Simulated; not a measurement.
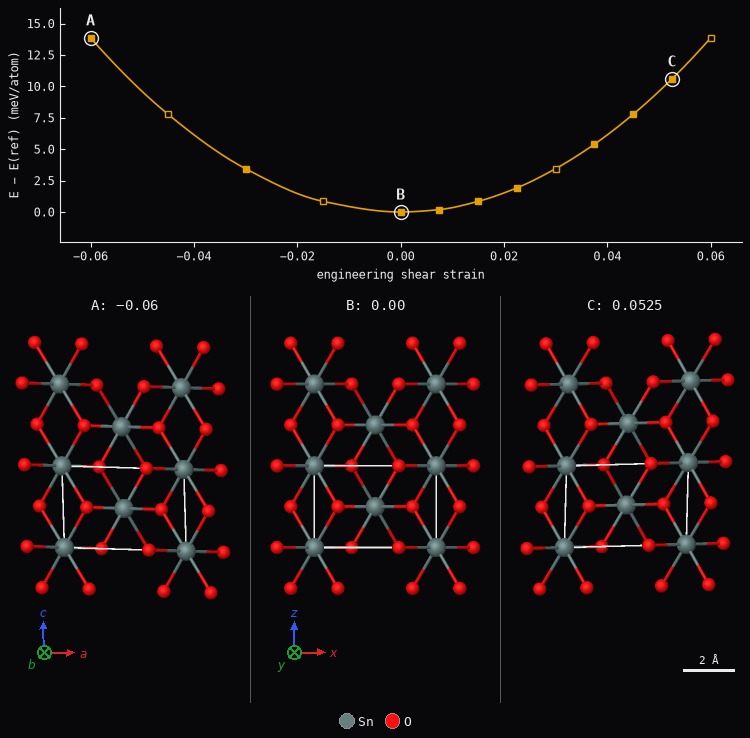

A crystal of SnO$_{2}$ (P4_2/mnm): the cell is strained in shear in the xz plane, with the atoms kept at their fractional coordinates. x, y and z are the Cartesian axes of the input. The lettered frames are marked on the plot. Hollow markers are points alike by symmetry, not computed again. Style: ball-and-stick. Shown: the cell of the calculation, repeated 1 × 1 × 2 with one cell outlined, along the b axis.

All numbers below come from DFT PBE, scalar-relativistic, plane waves, PAW. Set-up: plane-wave cutoff 420 eV; k-point mesh 6 × 6 × 8; occupations gaussian; smearing width 0.05 eV; no spin polarisation. Energies (free energies at the smearing named) are counted from the relaxed crystal.

What does the scan show?

The lowest computed point lies at the strain 0.00 (0.0 meV/atom). The curvature at zero strain, (1/V) d²E/dε², is about 96 GPa; it is C₅₅ with clamped ions. The distortion takes the space group from P4_2/mnm to P2_1/c. At the strain −0.06 the cell of the drawing goes a 4.828 → 4.830 Å, c 3.238 → 3.239 Å, β 90.0° → 93.4°.

Timing: 8 of the runs behind this (PBE single point; inputs of 6 atoms) took 9.7 to 20 s of wall time each (median 15 s), on one thread of Arm Neoverse V1. Launch command: `dft run input.yaml --threads 1 --pin off --max-ram 2560MiB --backend cpu --events-out ev --progress --plain --runs-dir out`. The hosts were shared with other jobs. The program was a development build.
